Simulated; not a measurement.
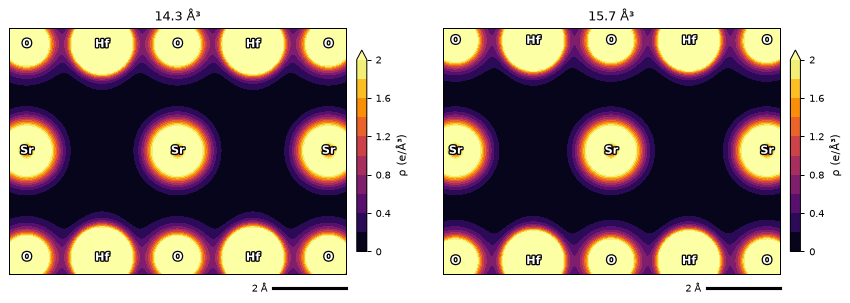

SrHfO$_{3}$. The valence electron density of cells scaled evenly to different volumes (given per atom above each panel), on the (11̄0) plane of each (indices in the axes of the cell below), at one length scale and on one colour scale.

Method: DFT PBE, scalar-relativistic, plane waves, PAW.

Core electrons are frozen (PAW), and the valence fields are smoothed inside the atomic spheres.

The largest cell:

```xyz
5
Lattice="4.2843 0.0000 0.0000 0.0000 4.2843 0.0000 0.0000 0.0000 4.2843" Properties=species:S:1:pos:R:3 pbc="T T T"
Sr    2.1421    2.1421    2.1421
Hf    0.0000    0.0000    0.0000
O     2.1421    0.0000    0.0000
O     0.0000    2.1421    0.0000
O     0.0000    0.0000    2.1421
```

| volume (Å³/atom) | Hf–O contact in the plane (Å) | ρ at its midpoint (e/Å³) | pressure (GPa) | gap on the mesh (eV) | 
| --- | --- | --- | --- | --- |
| 14.30 | 2.075 | 0.783 | 0.0 | 3.77 | 
| 15.16 | 2.116 | ? | ? | ? | 
| 15.73 | 2.142 | 0.655 | −12.3 | 3.57 | 

What values belong in the row with question marks?

Answer. Over the known rows ln ρ falls by 2.66 per Å of Hf–O distance (the line through the two), which gives 0.702 e/Å³ at 2.116 Å; the calculation gives 0.701 e/Å³. For the pressure, a straight line in volume between the neighbouring rows gives −7.4 GPa; the calculation gives −8.1, lower because pressure rises ever faster on compression. For the gap on the mesh, a straight line in volume between the neighbouring rows gives 3.65 eV; the calculation gives 3.65.

Cost: 3 timed runs behind this (PBE single point; inputs of 5 atoms) took 7.9 to 67 s of wall time each, on one thread of Arm Neoverse N1. Launch command: `dft run input.yaml --threads 1 --pin off --max-ram 2560MiB --backend cpu --events-out ev --progress --plain --runs-dir out`. The hosts were shared with other jobs. The program was a development build.
